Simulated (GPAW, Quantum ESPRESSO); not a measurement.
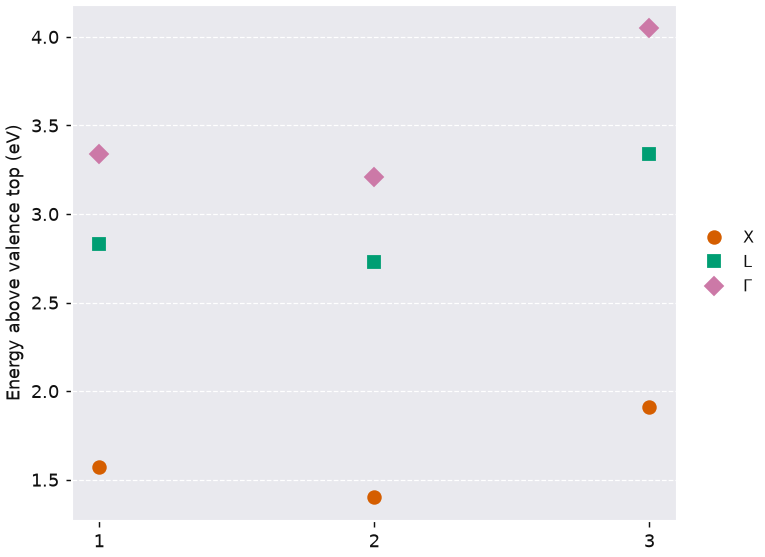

Lowest conduction level at each named k point, counted from the valence-band top at Γ, by several methods on one cell of zincblende AlP, space group F-43m (No. 216), 2 atoms in the primitive cell; cubic a = 5.451 Å. All runs are without spin-orbit coupling and carry no moments.

Question: Which column is which method? They are PBE, r2SCAN and PBEsol.

Answer: 1 is PBE; 2 is PBEsol; 3 is r2SCAN.

| method | program | X (eV) | L (eV) | Γ (eV) |
| --- | --- | --- | --- | --- |
| PBEsol | Quantum ESPRESSO | 1.40 | 2.73 | 3.21 |
| PBE | GPAW | 1.57 | 2.83 | 3.34 |
| r2SCAN | GPAW | 1.91 | 3.34 | 4.05 |

Question: Does r2SCAN shift these levels rigidly from PBE?

Answer: The shifts are +0.34 eV at X, +0.51 eV at L and +0.71 eV at Γ: a spread of 0.37 eV on a mean of 0.52 eV, so one shift doesn't describe them.

Settings. PBEsol: PBEsol with D4 dispersion, PseudoDojo 0.4.1 SR PBE standard, 8×8×8 k mesh, 599 eV cutoff, Fermi-Dirac smearing of 0.05 eV (Quantum ESPRESSO 7.5). PBE: GPAW PAW data sets (gpaw-data 1.2.1), 8×8×8 k mesh, 600 eV cutoff, Gaussian smearing of 0.02 eV (GPAW 26.7.0). r2SCAN: GPAW PAW data sets (gpaw-data 1.2.1), 6×6×6 k mesh, 450 eV cutoff, Fermi-Dirac smearing of 0.001 eV (GPAW).

These are three of the 4 methods that were run on this cell. The runs come from different programs and meshes, which adds differences of its own. LDA, GGA and most meta-GGA functionals understate gaps. PBEsol: the potentials were made for another functional. PBEsol: the relaxation stopped at its first step, so nothing moved. r2SCAN: energy and the plain gap are those of the semilocal run; the hybrids' values are one shot on its orbitals and mesh. r2SCAN: the PAW data sets were made with another functional. r2SCAN: the k mesh is thin for exact exchange.

Timing (inputs of 2 atoms), wall time on one thread: PBEsol+D4 cell relaxation in Quantum ESPRESSO, 10 s. The hosts were shared with other jobs.
